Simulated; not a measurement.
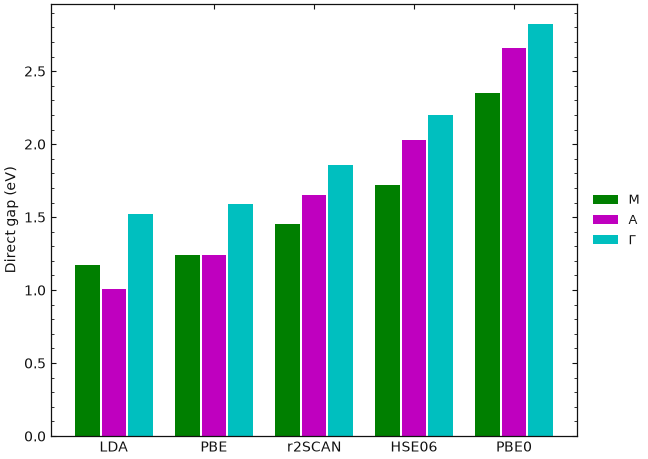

Direct gap at each named k point, by several methods on one cell of SrGaSiH, space group P3m1 (No. 156), 4 atoms in the cell, relaxed with r2SCAN; a = 4.166 Å, c = 4.979 Å (hexagonal axes). All runs are without spin-orbit coupling and carry no moments. The names follow the standardised cell of this lattice; in reduced coordinates of the cell that was run, M is (0.5, 0, 0) and A is (0, 0, 0.5). The smallest gap is indirect or lies off these points.

Does HSE06 open these direct gaps by one amount over PBE?

Answer. The shifts are +0.48 eV at M, +0.79 eV at A and +0.61 eV at Γ, and at points that aren't plotted +0.74 eV (L), +0.56 eV (K) and +0.78 eV (H): over the named points that both runs hold, a spread of 0.31 eV on a mean of 0.66 eV, so one shift doesn't describe them.

How do the methods rank at M?

Answer. From low to high: LDA 1.17, PBE 1.24, r2SCAN 1.45, HSE06 1.72, PBE0 2.35 eV.

```
method  program  M (eV)  A (eV)  Γ (eV)
   LDA  unnamed    1.17    1.01    1.52
   PBE  unnamed    1.24    1.24    1.59
r2SCAN  unnamed    1.45    1.65    1.86
 HSE06  unnamed    1.72    2.03    2.20
  PBE0  unnamed    2.35    2.66    2.82
```

Settings. LDA: built-in PAW set, 12×12×6 k mesh, 420 eV cutoff, fixed occupations. PBE: built-in PAW set, 12×12×6 k mesh, 420 eV cutoff, Fermi-Dirac smearing of 0.02 eV. r2SCAN: built-in PAW set, 12×12×6 k mesh, 500 eV cutoff, fixed occupations. HSE06: built-in PAW set, 6×6×4 k mesh, 420 eV cutoff, fixed occupations. PBE0: built-in PAW set, 6×6×4 k mesh, 420 eV cutoff, fixed occupations.

These are five of the 6 methods that were run on this cell. LDA, r2SCAN, HSE06 and PBE0: the PAW data sets were made with another functional. LDA, GGA and most meta-GGA functionals understate gaps. HSE06 and PBE0: the k mesh is thin for exact exchange. Over all k points computed the smallest gap is 0.33 eV in LDA, 0.47 eV in PBE, 0.69 eV in r2SCAN, 0.94 eV in HSE06 and 1.56 eV in PBE0. The names follow the standardised cell of this lattice; in reduced coordinates of the cell that was run, L is (0.5, 0, 0.5), K is (0.333, 0.333, 0) and H is (0.333, 0.333, 0.5).

Wall-clock times with 4 atoms in the input: LDA single point, 4.3 s on 2 threads; PBE single point, 5.4 s on 4 threads; r2SCAN single point, 12 s on 4 threads; HSE06 single point, 63 s on 4 threads; PBE0 single point, 65 s on 2 threads. They ran on Arm Neoverse V1 or Intel Xeon 6975P-C (Granite Rapids). Launch command of the longest: `dft run input.yaml --threads 2 --pin off --max-ram 2211MiB --backend cpu --events-out ev --progress --plain --runs-dir out`. This isn't a like-for-like benchmark. The hosts were shared, and the program was a development build.
